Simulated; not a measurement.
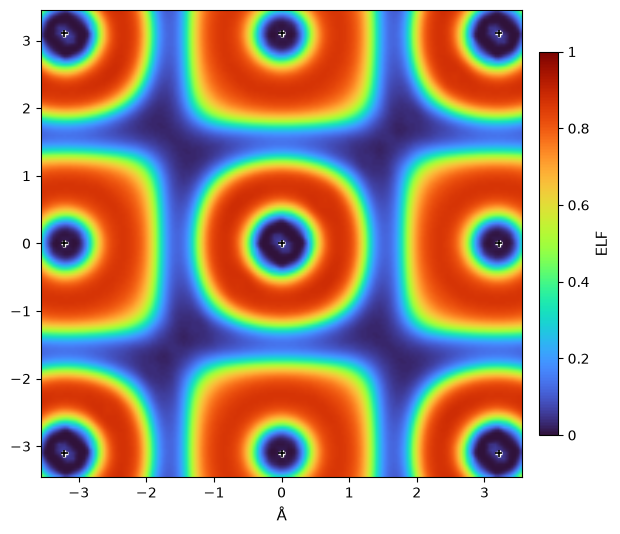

The ELF on a plane through atoms (crosses mark nuclei in the plane).

Level of theory: DFT, PBE, plane waves, PAW.

Candidates:
A. SiGe (slab), a = 3.85 Å, b = 3.85 Å, c = 24.60 Å, α = 90.00°, β = 90.00°, γ = 120.00°. Started from the honeycomb monolayer prototype, which need not be the ambient phase; changed on purpose from its base cell (hydrostatic strain -1.5%).
B. BaS, a = 4.40 Å, b = 4.40 Å, c = 6.42 Å, α = 90.00°, β = 90.00°, γ = 90.00°. Space group I4/mmm; started from the measured structure prototype, which need not be the ambient phase; changed on purpose from its base cell (biaxial xy strain -3.2%); computed pressure about 3 GPa in this cell.

Question: Which system is this?

Answer: Candidate B: BaS on the (11̄0) plane of the conventional cell, which holds Ba and S. Ba–S (3.11 Å): the ELF peaks at about 0.85 in the valence shell of S, 0.9 Å from its nucleus, and drops to about 0.15 between the two atoms (a largely ionic contact). Ba–S (3.21 Å): the ELF peaks at about 0.85 in the valence shell of S, 0.8 Å from its nucleus, and drops to about 0.10 between the two atoms; an ionic contact with no shared pair.

Timing: of two timed runs behind this (PBE single point; inputs of 2 atoms), the shorter took 1.4 s of wall time and the longer 4.1 s, on 4 threads of Intel Xeon Platinum 8259CL (Skylake/Cascade Lake) or Intel Xeon at 2.8 GHz (Skylake/Cascade Lake). The hosts were shared, and the program was a development build.
